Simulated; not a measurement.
## Geometry relaxation of AlNi (part 3 of 3)

The same run, continued: AlNi (slab, 8 atoms in the cell); DFT r2SCAN, scalar-relativistic, plane waves, PAW, no spin polarisation; cutoff 500 eV, 10×7×1 k-mesh, Gaussian smearing of 0.1 eV. The structure derives from an entry of the Crystallography Open Database. The input holds or restrains some coordinates.

Geometry of the input (Å; fractional positions):
```
2.8632  0.0000  0.0000
0.0000  4.0491  0.0000
0.0000  0.0000  23.0737
Al 0.0000  0.5000  0.3684
Ni 0.5000  0.0000  0.3684
Al 0.0000  0.0000  0.4561
Ni 0.5000  0.5000  0.4561
Al 0.0000  0.5000  0.5439
Ni 0.5000  0.0000  0.5439
Al 0.0000  0.0000  0.6316
Ni 0.5000  0.5000  0.6316
```

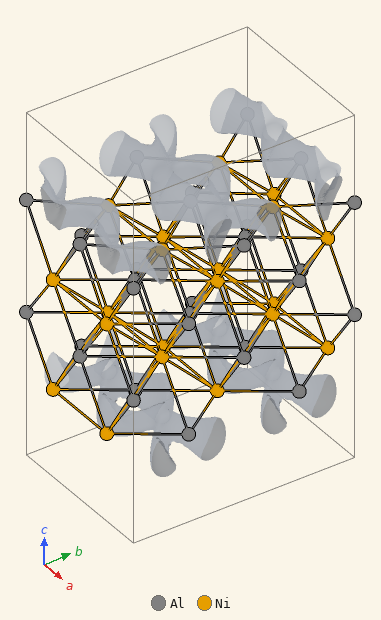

Isosurface of the ELF at 0.6 (grey), seen at an oblique angle. Only the valence region is drawn (cores and ρ < 0.01 e/Å³ removed). Sticks mark near contacts. The ELF exceeds this value in channels that run through the cell in one direction, counted in one cell of 8 atoms. Along the contacts the grid gives the following. Al–Ni (2.38 Å): the ELF is about 0.40 at the midpoint (nearly free electrons, as in a simple metal). Ni–Ni (2.80 Å): the ELF is about 0.35 at the midpoint, which marks metallic bonding. The plotted fields are those of the smooth pseudo-waves, so they aren't physical inside the PAW spheres.

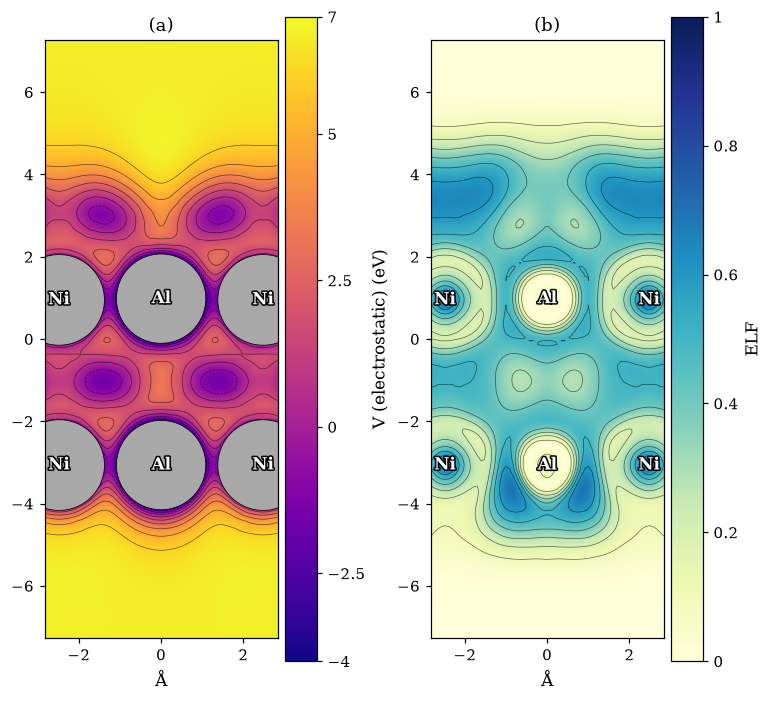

(a) electrostatic potential energy of an electron; (b) electron localisation function on the (11̄0) plane of the calculation cell, a cut from vacuum to vacuum. Grey discs, where drawn, cover atomic cores. Al–Ni (2.48 Å): the ELF is about 0.45 at the midpoint, which marks metallic bonding. The strong features right at Ni lie inside the PAW spheres (semicore, d or f shells) and say nothing about bonding.

Results in brief

| quantity | value |
| --- | --- |
| outcome | converged under the restraints of the input |
| electrons treated | 84 |
| free energy | −25545.5836 eV |
| work function, top face | 4.81 eV |
| work function, bottom face | 4.95 eV |
| Fermi energy | 1.830 eV |
| gap on the k-point mesh | none (metallic) |
| final volume | 267.50 Å³ |
| work function (upper face) | 4.81 eV |
| largest force (length of the vector) at the end, held atoms and coordinates included | 0.772 eV/Å |
| wall time | 4.5 min (CPU time 8.9 min) |
| peak memory | 1.2 GiB |

Remarks

Warnings of the run: the exchange-correlation potential is rough where the density is thin. The run has no spin polarisation, so a magnetic state may lie lower.

Hardware used: 2 threads of Arm Neoverse V1. The host was shared with other jobs. The program was a development build.
